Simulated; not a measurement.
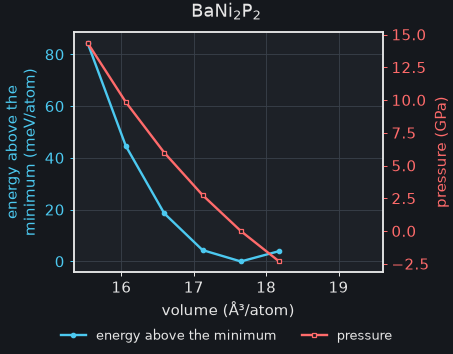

The plot gives the computed energy above the minimum and pressure against volume for BaNi₂P₂, space group I4/mmm (No. 139).

Cell as given: a = 6.527 Å, b = 6.527 Å, c = 6.527 Å, α = 145.62°, β = 145.62°, γ = 49.41°; 5 atoms.

How it was computed, with an electronic-structure code: third-order Birch-Murnaghan fit to density functional energies at scaled volumes of the given relaxed cell, shape and atoms relaxed at each volume (as far as symmetry leaves them free); energies count from the fitted minimum; plane waves with PAW datasets, Γ-centred k mesh. Level: PBEsol, no spin polarisation.

```json
{"setting": "wave cutoff", "value": "420 eV"}
{"setting": "k mesh", "value": "12×12×12"}
{"setting": "occupations", "value": "Gaussian"}
{"setting": "smearing width", "value": "0.1 eV"}
```

The points at volume 18.710 Å³/atom and 19.416 Å³/atom are left out of the plot. What values does the calculation give there?

| volume (Å³/atom) | energy above the minimum (meV/atom) | pressure (GPa) |
| --- | --- | --- |
| 18.710 | 15.0 | −4.28 |
| 19.416 | 38.9 | −6.41 |

Keep in mind: no spin polarisation, a magnetic state may lie lower.

Wall times with 5 atoms in the input, where recorded: PBEsol fixed-volume relaxation (7 runs), 19 to 30 s each; PBEsol cell relaxation, 38 s. They ran on 2 threads of AMD EPYC 9R45 (Zen 5). Each time covers all that its run computed. The hosts were shared, and the program was a development build.
